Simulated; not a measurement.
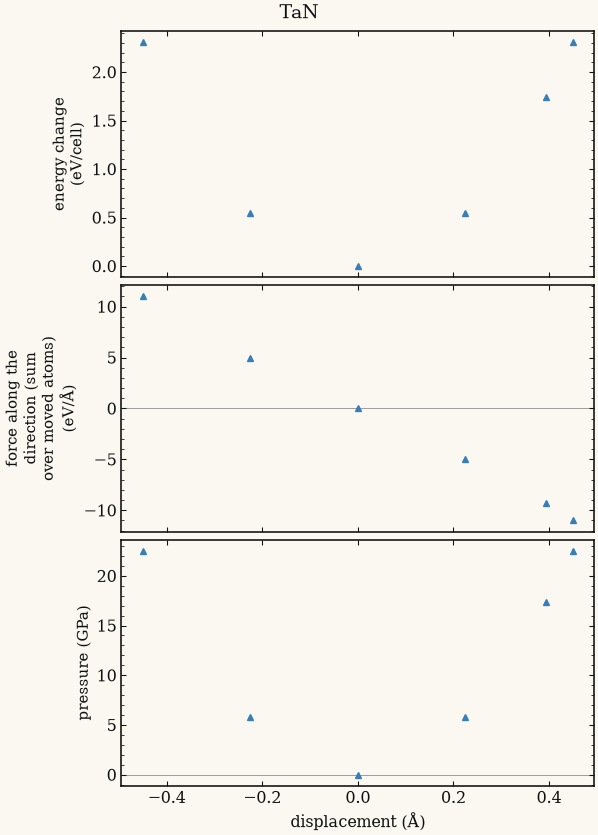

The plot gives the computed energy change, force along the direction (sum over moved atoms) and pressure against displacement for TaN, space group P6/mmm (No. 191).

Structure:
```xyz
6
Lattice="5.2051 0.0000 0.0000 -2.6025 4.5077 0.0000 0.0000 0.0000 2.9036" Properties=species:S:1:pos:R:3 pbc="T T T"
Ta    0.0000    0.0000    0.0000
Ta    0.0000    3.0052    1.4518
Ta    2.6025    1.5026    1.4518
N     2.6025    0.0000    0.0000
N     1.3013    2.2539    0.0000
N    -1.3013    2.2539    0.0000
```

Method: one atom of a crystal moved along a line, all else fixed, by plane-wave density functional theory with PAW datasets, free energies less that of the undisturbed cell, pressure positive in compression; scalar-relativistic. Level: PBEsol, no spin polarisation.

```
       setting                               value
   wave cutoff                              420 eV
        k mesh                            12×12×16
   occupations                            Gaussian
smearing width                             0.15 eV
       k shift              (0, 0, 0) (mesh steps)
         start                             relaxed
    moved atom                                   2
     direction  (0, 0, -1) (Cartesian unit vector)
```

The points at displacement −0.3375, −0.1125, 0.225 and 0.45 follow from computed ones by symmetry.

The points at displacement −0.3375 Å, −0.1125 Å, 0.1125 Å, 0.2813 Å and 0.3375 Å are left out of the plot. What values does the calculation give there?

```json
{"displacement (Å)": "-0.3375", "energy change (eV/cell)": "1.26", "force along the direction (sum over moved atoms) (eV/Å)": "7.8", "pressure (GPa)": "12.9"}
{"displacement (Å)": "-0.1125", "energy change (eV/cell)": "0.14", "force along the direction (sum over moved atoms) (eV/Å)": "2.4", "pressure (GPa)": "1.4"}
{"displacement (Å)": "0.1125", "energy change (eV/cell)": "0.14", "force along the direction (sum over moved atoms) (eV/Å)": "-2.4", "pressure (GPa)": "1.4"}
{"displacement (Å)": "0.2813", "energy change (eV/cell)": "0.86", "force along the direction (sum over moved atoms) (eV/Å)": "-6.3", "pressure (GPa)": "9.0"}
{"displacement (Å)": "0.3375", "energy change (eV/cell)": "1.26", "force along the direction (sum over moved atoms) (eV/Å)": "-7.8", "pressure (GPa)": "12.9"}
```

Run times: 7 of the runs behind this (PBEsol single point; inputs of 6 atoms) needed 18 to 41 s of wall time each (median 38 s), on 1 to 2 threads of Arm Neoverse V2 or Intel Xeon at 2.5 GHz (Skylake/Cascade Lake). Launch command of the longest: `dft run input.yaml --threads 1 --pin off --max-ram 2560MiB --backend cpu --events-out ev --progress --plain --runs-dir out`. The hosts were shared, so the times are rough. The program was a development build.
